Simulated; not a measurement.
Consider Rh.

Input

```
crystal:
  lattice:
    - [0.0, 1.90155, 1.91105775]
    - [1.90155, 0.0, 1.91105775]
    - [1.90155, 1.90155, 0.0]
  atoms:
    - { symbol: Rh, position: [0.0, 0.0, 0.0] }
basis:
  ecutwfc: 420
kpoints:
  mp_grid: { grid: [22, 22, 22] }
hamiltonian:
  xc: pbesol
scf:
  occupations: { method: gaussian, width: 0.15 }
output:
  forces: true
  stress: true
  eigenvalues: true
  write_density: true
  write_potential: true
  elf: true
  volumetric_format: npy
```

Run with:

```sh
dft run input.yaml --threads 1 --pin off --max-ram 2560MiB --backend cpu --events-out ev --progress --plain --runs-dir out
```

Below, planes, directions and counts refer to the standardised cell (a = 3.80 Å, b = 3.80 Å, c = 3.82 Å, α = 90.00°, β = 90.00°, γ = 90.00°).

Space group I4/mmm; changed on purpose from its base cell (strain +0.0050 x Voigt [0, 0, 1, 0, 0, 0], atoms carried along); computed pressure about −6 GPa in this cell; computed without spin polarisation.

All numbers below come from DFT PBEsol, scalar-relativistic, plane waves, PAW.

> What can the converged valence pseudo-density and electron localisation function tell about the bonding?

Rh–Rh (2.70 Å): the density is about 0.36 e/Å³ at the midpoint; the ELF is about 0.25 at the midpoint: no shared electron pair shows on this line.

> Metal or insulator at this level of theory?

It has no gap at the Fermi level in this calculation.

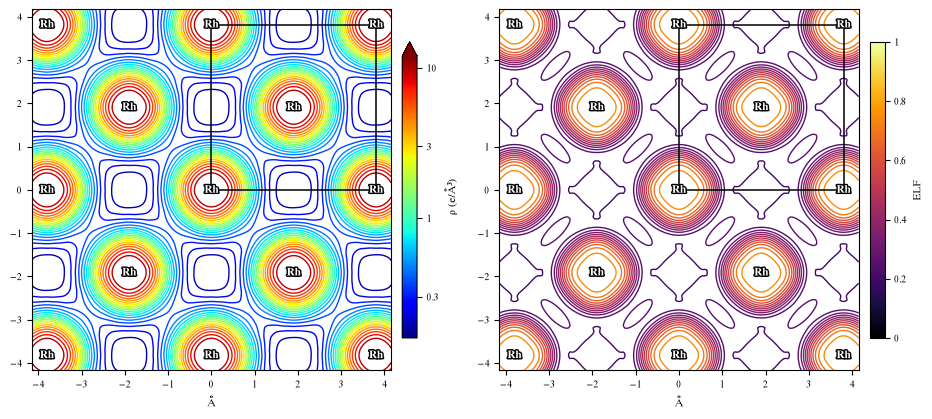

Computed valence pseudo-density and electron localisation function on the (010) plane of the standardised cell, in this order. 

Core electrons are frozen (PAW), and the valence fields are smoothed inside the atomic spheres.

Cost: the PBEsol single point behind this needed 7.5 s (wall time) on one thread of Intel Xeon Platinum 8488C (Sapphire Rapids), with a peak memory of 0.49 GiB. The host was shared with other jobs. The program was a development build.
